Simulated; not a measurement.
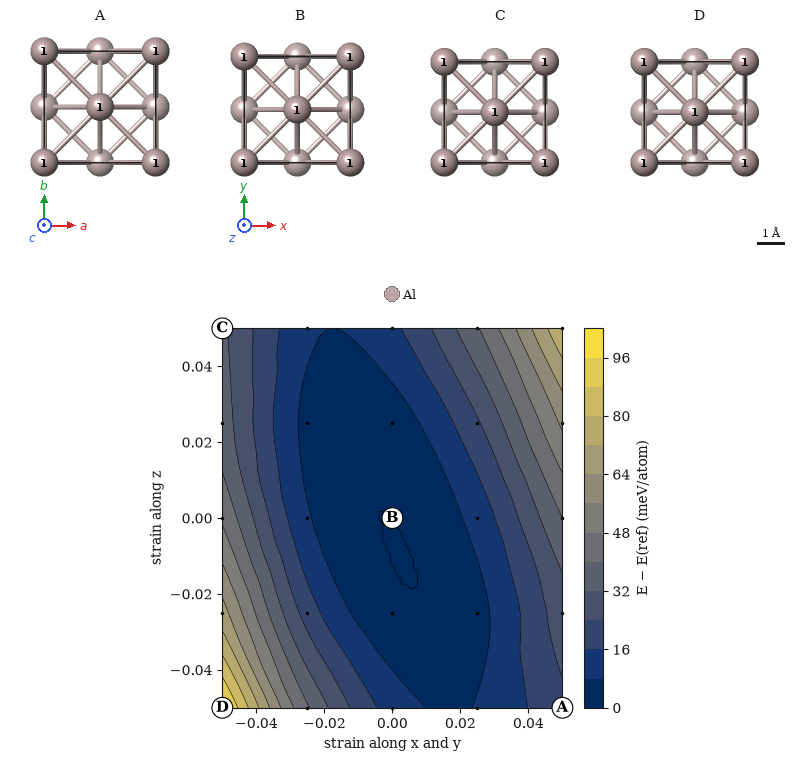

Energy scan for a crystal of Al (Fm-3m), in which the cell is strained equally along x and y and separately along z, with the atoms kept at their fractional coordinates. x, y and z are the Cartesian axes of the input. The map is interpolated between the computed points (dots). The lettered frames are marked on it. A ball-and-stick model of the conventional cell (4 times the calculation's cell), seen along the c axis. Lengths and directions refer to the drawn axes.

Method: DFT PBE, scalar-relativistic, plane waves, PAW. Settings: plane-wave cutoff 420 eV; k-point mesh 20 × 20 × 20; occupations gaussian; smearing width 0.15 eV; no spin polarisation. Energies (free energies at the smearing named) are counted from the cell as listed in its source, which wasn't relaxed.

> Describe the energy landscape.

In pairs of (strain along x and y; strain along z): the lowest computed point lies at (0.000, 0.000) (0.0 meV/atom), the highest at (−0.050, −0.050) (99.1 meV/atom). The valley is tilted: raising the in-plane strain is made harder by raising the strain along z. Over the ranges scanned the energy rises more along the first axis, the in-plane strain. The pressure runs from −8.1 GPa at (0.050, 0.050) to 16.1 GPa at (−0.050, −0.050). The frames lie at A (0.050, −0.050): 21.9 meV/atom, B (0.000, 0.000): 0.0 meV/atom, C (−0.050, 0.050): 33.4 meV/atom, D (−0.050, −0.050): 99.1 meV/atom.

Time and hardware: 25 of the runs behind this (PBE single point) needed 0.97 to 3.9 s of wall time each (median 2.6 s), on one thread of Intel Xeon Platinum 8488C (Sapphire Rapids). Launch command: `dft run input.yaml --threads 1 --pin off --max-ram 2560MiB --backend cpu --events-out ev --progress --plain --runs-dir out`. The hosts were shared, so the times are rough. The program was a development build.
